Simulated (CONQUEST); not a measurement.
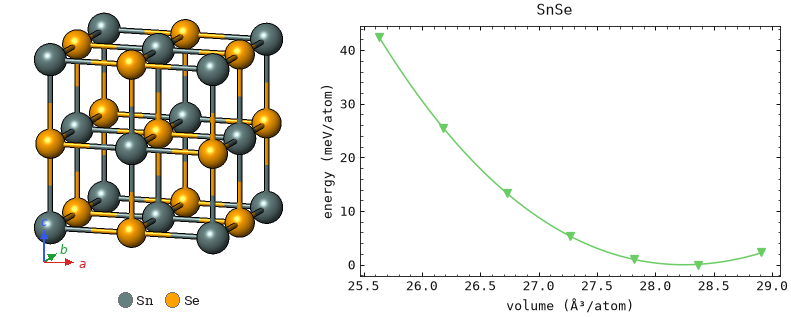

The picture above shows the energy against volume for SnSe, space group Fm-3m (No. 225). The conventional cell is drawn beside the plot.

Starting cell:
```cif
data_structure
_symmetry_space_group_name_H-M 'P 1'
_symmetry_Int_Tables_number 1
_cell_length_a 4.2568
_cell_length_b 4.2568
_cell_length_c 6.0200
_cell_angle_alpha 90.000
_cell_angle_beta 90.000
_cell_angle_gamma 90.000
_cell_volume 109.08
loop_
_atom_site_label
_atom_site_type_symbol
_atom_site_fract_x
_atom_site_fract_y
_atom_site_fract_z
_atom_site_occupancy
Sn1 Sn 0.00000 0.00000 0.00000 1
Sn2 Sn 0.50000 0.50000 0.50000 1
Se1 Se 0.00000 0.00000 0.50000 1
Se2 Se 0.50000 0.50000 0.00000 1
```

How it was computed, with CONQUEST 1.3: DFT in numerical atomic orbitals with pseudopotentials, no spin polarisation; energies at scaled volumes of the given cell, shape and fractions fixed, counted from the fit's minimum, third-order Birch-Murnaghan fit. Level: PBE.

```tsv
setting	value
k mesh	6×6×5
occupations	Fermi–Dirac
smearing width	0.05 eV
potentials	PseudoDojo NC PBE
program settings	basis DZP, grid points 40,40,60
```

This calculation gives: equilibrium volume 28.25 Å³/atom and bulk modulus 47.6 GPa.

Now Se is replaced by Sb on all its sites, which gives SnSb in the same structure. Predict the effect.

The equilibrium volume rises from 28.25 to 29.64 Å³/atom (+4.9 %) and the bulk modulus rises from 47.6 to 56.0 GPa (+18 %).

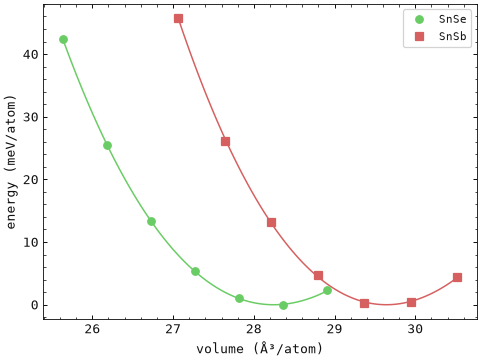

The two results together.

V0 and the bulk modulus come from third-order Birch–Murnaghan fits.

Run times: of two timed runs behind this (PBE equation of state), the shorter took 5.8 min of wall time and the longer 9.6 min, on one thread of Intel Xeon Platinum 8259CL (Skylake/Cascade Lake) or Intel Xeon Platinum 8375C (Ice Lake). The hosts were shared with other jobs.
